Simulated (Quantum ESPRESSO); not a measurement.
# EuS (Fm-3m) in Quantum ESPRESSO: reference runs

How does EuS come out in PBEsol? The cell is run as given.

Program: Quantum ESPRESSO 7.5. These are calculated values, not measurements. Logs are shortened: lines on timing, memory, paths and dates and some standing lists are left out, and cuts for length are marked.

**What was measured.**

From “Crystal-field mediated electronic transitions of EuS up to 35 GPa”, 2022, pmc:8786971, for a powder of EuS at 300 K: band gap 1.72 eV (optical).

The runs below are set against these values where they give the same quantity.

## Step 1: Starting point

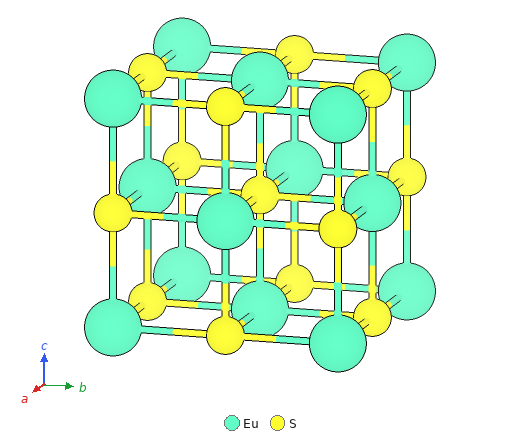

The structure, seen slightly off an axis (europium green, sulfur yellow).

## Step 2: Single point, PBEsol, collinear spin, ferromagnetic start

File pw.in:

```
&CONTROL
  calculation = 'scf'
  prefix = 'pwscf'
  outdir = './tmp'
  pseudo_dir = './pseudo'
  tprnfor = .true.
  tstress = .true.
  disk_io = 'low'
/
&SYSTEM
  ibrav = 0
  nat = 2
  ntyp = 2
  ecutwfc = 55
  ecutrho = 440
  nbnd = 21
  input_dft = 'pbesol'
  occupations = 'smearing'
  smearing = 'fd'
  degauss = 0.00367493
  nspin = 2
  starting_magnetization(1) = 0.4118
  starting_magnetization(2) = 0
/
&ELECTRONS
  conv_thr = 4d-10
  electron_maxstep = 120
  mixing_beta = 0.3
/
ATOMIC_SPECIES
Eu   151.9640 Eu.paw.z_17.atompaw.wentzcovitch.v1.2.upf
S     32.0600 s_pbe_v1.4.uspp.F.UPF
CELL_PARAMETERS angstrom
   0.0000000000    2.9785000000    2.9785000000
   2.9785000000    0.0000000000    2.9785000000
   2.9785000000    2.9785000000    0.0000000000
ATOMIC_POSITIONS crystal
Eu     0.0000000000    0.0000000000    0.0000000000
S      0.5000000000    0.5000000000    0.5000000000
K_POINTS automatic
8 8 8 0 0 0
```

File pp_density.in:

```
&INPUTPP
  prefix = 'pwscf'
  outdir = './tmp'
  filplot = 'density.dat'
  plot_num = 0
/
&PLOT
  nfile = 1
  filepp(1) = 'density.dat'
  iflag = 3
  output_format = 6
  fileout = 'density.cube'
/
```

File pp_potential.in:

```
&INPUTPP
  prefix = 'pwscf'
  outdir = './tmp'
  filplot = 'potential.dat'
  plot_num = 11
/
&PLOT
  nfile = 1
  filepp(1) = 'potential.dat'
  iflag = 3
  output_format = 6
  fileout = 'potential.cube'
/
```

File pp_spin.in:

```
&INPUTPP
  prefix = 'pwscf'
  outdir = './tmp'
  filplot = 'spin.dat'
  plot_num = 6
/
&PLOT
  nfile = 1
  filepp(1) = 'spin.dat'
  iflag = 3
  output_format = 6
  fileout = 'spin.cube'
/
```

Potentials or basis: SSSP 1.3 efficiency PBE.

Command:

```sh
$ OMP_NUM_THREADS=1 mpirun -n 2 pw.x -nk 2 -in pw.in > pw.out
$ OMP_NUM_THREADS=1 mpirun -n 1 pp.x -in pp_density.in > pp_density.out
$ OMP_NUM_THREADS=1 mpirun -n 1 pp.x -in pp_potential.in > pp_potential.out
$ OMP_NUM_THREADS=1 mpirun -n 1 pp.x -in pp_spin.in > pp_spin.out
```

pw.out:

```text
This program is part of the open-source Quantum ESPRESSO suite
     for quantum simulation of materials; please cite
         "P. Giannozzi et al., J. Phys.:Condens. Matter 21 395502 (2009);
         "P. Giannozzi et al., J. Phys.:Condens. Matter 29 465901 (2017);
         "P. Giannozzi et al., J. Chem. Phys. 152 154105 (2020);
     in publications or presentations arising from this work. More details at

     file Eu.paw.z_17.atompaw.wentzcovitch.v1.2.upf: wavefunction(s)  6S 0P 5D 0D 4F 0F renormalized

     IMPORTANT: XC functional enforced from input :
     Exchange-correlation= PBESOL
                           (   1   4  10   8   0   0   0)
     Any further DFT definition will be discarded
     Please, verify this is what you really want

     Message from routine setup:
     using ibrav=0 with symmetry is DISCOURAGED, use correct ibrav instead

     K-points division:     npool     =       2
     Subspace diagonalization in iterative solution of the eigenvalue problem:
     a serial algorithm will be used

     G-vector sticks info
     --------------------
     sticks:   dense  smooth     PW     G-vecs:    dense   smooth      PW
     Sum        1921     955    295                55657    19603    3287

     Using Slab Decomposition

     bravais-lattice index     =            0
     lattice parameter (alat)  =       7.9600  a.u.
     unit-cell volume          =     356.6313 (a.u.)^3
     number of atoms/cell      =            2
     number of atomic types    =            2
     number of electrons       =        23.00
     number of Kohn-Sham states=           21
     kinetic-energy cutoff     =      55.0000  Ry
     charge density cutoff     =     440.0000  Ry
     scf convergence threshold =      4.0E-10
     mixing beta               =       0.3000
     number of iterations used =            8  plain     mixing
     Exchange-correlation= PBESOL
                           (   1   4  10   8   0   0   0)

     celldm(1)=   7.959971  celldm(2)=   0.000000  celldm(3)=   0.000000
     celldm(4)=   0.000000  celldm(5)=   0.000000  celldm(6)=   0.000000

     crystal axes: (cart. coord. in units of alat)
               a(1) = (   0.000000   0.707107   0.707107 )
               a(2) = (   0.707107   0.000000   0.707107 )
               a(3) = (   0.707107   0.707107   0.000000 )

     reciprocal axes: (cart. coord. in units 2 pi/alat)
               b(1) = ( -0.707107  0.707107  0.707107 )
               b(2) = (  0.707107 -0.707107  0.707107 )
               b(3) = (  0.707107  0.707107 -0.707107 )

     PseudoPot. # 1 for Eu read from file:
     Eu.paw.z_17.atompaw.wentzcovitch.v1.2.upf
     Pseudo is Projector augmented-wave + core cor, Zval = 17.0
     Generated using ATOMPAW code
     Shape of augmentation charge: BESSEL
     Using radial grid of 1109 points,  8 beta functions with:
                l(1) =   0
                l(2) =   0
                l(3) =   1
                l(4) =   1
                l(5) =   2
                l(6) =   2
                l(7) =   3
                l(8) =   3
     Q(r) pseudized with 0 coefficients

     PseudoPot. # 2 for S  read from file:
     s_pbe_v1.4.uspp.F.UPF
     Pseudo is Ultrasoft + core correction, Zval =  6.0
     Generated by new atomic code, or converted to UPF format
     Using radial grid of  907 points,  6 beta functions with:
                l(1) =   0
                l(2) =   0
                l(3) =   1
                l(4) =   1
                l(5) =   2
                l(6) =   2
     Q(r) pseudized with  8 coefficients,  rinner =    1.300   1.300   1.300
                                                       1.300   1.300

     atomic species   valence    mass     pseudopotential
     Eu               17.00   151.96400     Eu( 1.00)
     S                 6.00    32.06000     S ( 1.00)

     Starting magnetic structure
     atomic species   magnetization
     Eu              0.412
     S               0.000

     48 Sym. Ops., with inversion, found

   Cartesian axes

     site n.     atom                  positions (alat units)
         1        Eu     tau(   1) = (   0.0000000   0.0000000   0.0000000  )
         2        S      tau(   2) = (   0.7071068   0.7071068   0.7071068  )

     number of k points=    29  Fermi-Dirac smearing, width (Ry)=  0.0037
                       cart. coord. in units 2pi/alat
        k(    1) = (   0.0000000   0.0000000   0.0000000), wk =   0.0019531
        k(    2) = (   0.0883883   0.0883883  -0.0883883), wk =   0.0156250
        k(    3) = (   0.1767767   0.1767767  -0.1767767), wk =   0.0156250
        k(    4) = (   0.2651650   0.2651650  -0.2651650), wk =   0.0156250
        k(    5) = (  -0.3535534  -0.3535534   0.3535534), wk =   0.0078125
        k(    6) = (   0.1767767   0.0000000   0.0000000), wk =   0.0117188
[... 21 lines left out ...]
        k(   28) = (  -0.7071068   0.1767767  -0.0000000), wk =   0.0234375
        k(   29) = (  -0.7071068   0.3535534   0.0000000), wk =   0.0117188

     Dense  grid:    55657 G-vectors     FFT dimensions: (  54,  54,  54)

     Smooth grid:    19603 G-vectors     FFT dimensions: (  40,  40,  40)

     Generating pointlists ...
     new r_m :   0.2917 (alat units)  2.3218 (a.u.) for type    1
     new r_m :   0.2917 (alat units)  2.3218 (a.u.) for type    2

     Initial potential from superposition of free atoms

     starting charge      22.9952, renormalised to      23.0000
     Starting wfcs are   36 randomized atomic wfcs
     Checking if some PAW data can be deallocated...

     Self-consistent Calculation

     iteration #  1     ecut=    55.00 Ry     beta= 0.30
     Davidson diagonalization with overlap
     ethr =  1.00E-02,  avg # of iterations =  2.9

     total energy              =    -659.19728260 Ry
     estimated scf accuracy    <       0.54458434 Ry

     total magnetization       =     7.00 Bohr mag/cell
     absolute magnetization    =     7.22 Bohr mag/cell
[... 45 lines left out ...]
     total energy              =    -659.38907524 Ry
     estimated scf accuracy    <       0.00028982 Ry

     total magnetization       =     6.96 Bohr mag/cell
     absolute magnetization    =     7.10 Bohr mag/cell

     iteration #  7     ecut=    55.00 Ry     beta= 0.30
     Davidson diagonalization with overlap
     c_bands:  1 eigenvalues not converged
     ethr =  1.26E-06,  avg # of iterations =  8.0

     total energy              =    -659.38896314 Ry
     estimated scf accuracy    <       0.00035072 Ry

     total magnetization       =     6.96 Bohr mag/cell
     absolute magnetization    =     7.10 Bohr mag/cell

     iteration #  8     ecut=    55.00 Ry     beta= 0.30
     Davidson diagonalization with overlap
     ethr =  1.26E-06,  avg # of iterations =  2.7
[... 84 lines left out ...]
     total magnetization       =     6.97 Bohr mag/cell
     absolute magnetization    =     7.10 Bohr mag/cell

     iteration # 17     ecut=    55.00 Ry     beta= 0.30
     Davidson diagonalization with overlap
     ethr =  1.79E-12,  avg # of iterations =  3.2

     Magnetic moment per site  (integrated on atomic sphere of radius R)
     atom   1 (R=0.292)  charge= 14.6012  magn=  6.7097
     atom   2 (R=0.292)  charge=  5.4694  magn= -0.0614

     End of self-consistent calculation

 ------ SPIN UP ------------

          k = 0.0000 0.0000 0.0000 (  2445 PWs)   bands (ev):

   -31.3595 -10.0486 -10.0486 -10.0486  -3.1663   7.5621   7.5621   7.5621
     9.8862  10.0560  10.0560  10.0560  10.3857  10.3857  10.3857  10.9583
    11.2538  11.2538  11.2538  12.1250  12.1250

          k = 0.0884 0.0884-0.0884 (  2475 PWs)   bands (ev):

   -31.3577 -10.0994 -10.0523 -10.0523  -3.0469   6.9876   7.3515   7.3515
     9.8742  10.0221  10.0221  10.0567  10.1881  10.2352  10.2352  11.2879
    11.5558  11.5558  11.8982  12.7111  12.7111
[... 103 lines left out ...]
          k = 0.0000-0.5303 0.5303 (  2440 PWs)   bands (ev):

   -31.3429 -10.2421 -10.2197 -10.1174  -2.5955   6.1216   6.3495   6.8005
     9.8191   9.9476   9.9529   9.9918   9.9995  10.0391  10.1032  11.0244
    13.8514  14.2091  14.2477  14.7359  15.0580

          k =-0.7071 0.0000 0.0000 (  2450 PWs)   bands (ev):

   -31.3426 -10.2819 -10.1413 -10.1413  -2.7681   6.2526   7.1824   7.1824
     9.3377   9.9542   9.9715   9.9940   9.9940  10.0378  10.2287  10.2287
    13.2660  13.3864  14.6890  14.8579  14.8579

          k = 0.3536 0.1768 0.0000 (  2460 PWs)   bands (ev):

   -31.3497 -10.2351 -10.1123 -10.0758  -2.6657   5.6986   6.8051   7.0372
     9.8298   9.9486   9.9703  10.0177  10.0206  10.0859  10.1184  11.1081
    12.5767  13.1799  13.5058  13.9784  16.0174
[... 25 lines left out ...]
          k = 0.0000-0.3536 0.5303 (  2462 PWs)   bands (ev):

   -31.3437 -10.2614 -10.1950 -10.1126  -2.5219   5.7222   6.5379   6.5552
     9.9002   9.9005   9.9620   9.9854  10.0159  10.0426  10.0624  12.2645
    12.4254  13.7099  14.3057  15.1361  17.0278

          k =-0.7071 0.1768-0.0000 (  2444 PWs)   bands (ev):

   -31.3426 -10.2615 -10.1621 -10.1533  -2.6779   6.3012   6.6485   6.8777
     9.7163   9.9444   9.9697   9.9895   9.9998  10.0374  10.1325  10.6279
    13.4706  13.9395  14.4614  14.8006  14.8670

          k =-0.7071 0.3536 0.0000 (  2468 PWs)   bands (ev):

   -31.3425 -10.2120 -10.2120 -10.1652  -2.5845   6.1929   6.4929   6.4929
     9.8964   9.8964   9.9787   9.9787  10.0176  10.0371  10.0690  12.1326
    12.1326  13.7445  14.1327  14.8762  17.3704

 ------ SPIN DOWN ----------

          k = 0.0000 0.0000 0.0000 (  2445 PWs)   bands (ev):

   -28.3445  -7.7730  -7.7730  -7.7730  -3.1554   7.7292   7.7292   7.7292
    11.5747  12.0445  12.0445  12.0445  12.9214  12.9214  14.1514  14.7465
    14.7465  14.7465  14.9041  14.9041  14.9041

          k = 0.0884 0.0884-0.0884 (  2475 PWs)   bands (ev):

   -28.3419  -7.8550  -7.7773  -7.7773  -3.0135   7.1773   7.5052   7.5052
    11.9274  12.2864  12.2864  12.3581  13.3467  13.3467  14.3248  14.7481
    14.7550  14.7550  14.9043  14.9524  14.9524
[... 103 lines left out ...]
          k = 0.0000-0.5303 0.5303 (  2440 PWs)   bands (ev):

   -28.3216  -8.0316  -8.0255  -7.8627  -2.5861   6.3510   6.6227   6.9526
    11.3453  13.9247  14.3177  14.3756  14.5278  14.6590  14.6933  14.8120
    15.2711  15.2866  15.5795  15.7916  15.7950

          k =-0.7071 0.0000 0.0000 (  2450 PWs)   bands (ev):

   -28.3212  -8.0847  -7.8964  -7.8964  -2.8113   6.5421   7.3610   7.3610
    10.0467  14.0831  14.1503  14.4025  14.4987  14.5711  14.5711  14.6933
    14.8448  14.8448  15.6537  16.1256  16.1256

          k = 0.3536 0.1768 0.0000 (  2460 PWs)   bands (ev):

   -28.3310  -8.0600  -7.8579  -7.8068  -2.6012   5.9161   6.9464   7.2319
    11.4597  13.1796  13.6188  13.9683  14.2674  14.6201  14.6912  14.7528
    14.8351  14.9363  15.0504  15.1417  16.7913
[... 25 lines left out ...]
          k = 0.0000-0.3536 0.5303 (  2462 PWs)   bands (ev):

   -28.3227  -8.0895  -7.9686  -7.8585  -2.4837   5.9552   6.7124   6.7880
    12.5626  12.7969  14.1562  14.3274  14.5414  14.6519  14.6906  14.8507
    14.9388  15.0055  15.6003  16.0912  17.9298

          k =-0.7071 0.1768-0.0000 (  2444 PWs)   bands (ev):

   -28.3211  -8.0575  -7.9246  -7.9243  -2.6942   6.5827   6.8176   7.0968
    10.7912  14.0398  14.2074  14.4878  14.4897  14.5567  14.6911  14.7921
    14.8574  15.3404  15.4594  15.6636  16.1401

          k =-0.7071 0.3536 0.0000 (  2468 PWs)   bands (ev):

   -28.3211  -7.9913  -7.9913  -7.9521  -2.5735   6.3522   6.7515   6.7515
    12.4395  12.4395  14.3215  14.4619  14.5211  14.5211  14.6890  14.9203
    14.9269  14.9269  15.2329  16.1547  18.2541

     the Fermi energy is    10.3213 ev

!    total energy              =    -659.38912382 Ry
     estimated scf accuracy    <          1.2E-10 Ry
     smearing contrib. (-TS)   =      -0.00094442 Ry
     internal energy E=F+TS    =    -659.38817940 Ry

     The total energy is F=E-TS. E is the sum of the following terms:
     one-electron contribution =     -87.73489083 Ry
     hartree contribution      =      59.56492961 Ry
     xc contribution           =     -29.49334378 Ry
     ewald contribution        =    -152.11607848 Ry
     one-center paw contrib.   =    -449.60879591 Ry

     total magnetization       =     6.97 Bohr mag/cell
     absolute magnetization    =     7.10 Bohr mag/cell

     convergence has been achieved in  17 iterations

     Forces acting on atoms (cartesian axes, Ry/au):

     atom    1 type  1   force =     0.00000000    0.00000000    0.00000000
     atom    2 type  2   force =     0.00000000    0.00000000    0.00000000

     Total force =     0.000000     Total SCF correction =     0.000000

     Computing stress (Cartesian axis) and pressure

          total   stress  (Ry/bohr**3)                   (kbar)     P=      -60.69
  -0.00041255  -0.00000000  -0.00000000          -60.69       -0.00       -0.00
  -0.00000000  -0.00041255  -0.00000000           -0.00      -60.69       -0.00
  -0.00000000  -0.00000000  -0.00041255           -0.00       -0.00      -60.69

=------------------------------------------------------------------------------=
   JOB DONE.
=------------------------------------------------------------------------------=
```

It took 2.8 min on 2 MPI ranks of Intel Xeon Platinum 8375C at 2.90GHz (Ice Lake), shared host; peak memory 0.72 GiB.

Results:

| Property | Result |
| --- | --- |
| Free energy | -8971.4461 eV |
| Pressure | -6.1 GPa |
| Band gap on the k mesh | none (metal or under the smearing width) |
| Net moment | 6.97 μB per cell |
| Absolute moment | 7.10 μB per cell |
| Site moments | Eu +6.71; S -0.06 μB |
| Valence electrons inside the program's atomic spheres | Eu 14.60; S 5.47 |

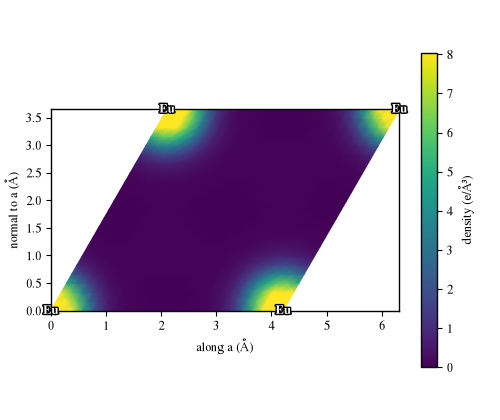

Electron density as the program wrote it (valence pseudo-density) in the ac plane at y = 0.000 (fractional), which holds Eu.

Caveat: the potentials were made for another functional, which shifts forces and pressure; spin-orbit coupling is left out, which moves the levels of the heavy elements; a cell with one magnetic atom can't hold antiferromagnetic order, which such compounds often take; without U or exact exchange the place of the open f shell is unreliable, which can spoil levels, moments and volumes.

## Step 3: Against experiment

Step 2. Against the measured gap of EuS, 1.72 eV (optical; 300 K; powder; “Crystal-field mediated electronic transitions of EuS up to 35 GPa”, 2022, pmc:8786971), the calculated 0.00 eV is off by -1.72 eV. So large a miss can be the level of theory's own, or it may mean another phase, state or a wrong row. Spin-orbit coupling on Eu is left out. The value is that of PBEsol on a finite k mesh, which can miss the band edges, without temperature or zero-point motion. Semilocal functionals fall short of measured gaps as a rule. The run's magnetic order (collinear spin, ferromagnetic start) needn't be the measured crystal's.
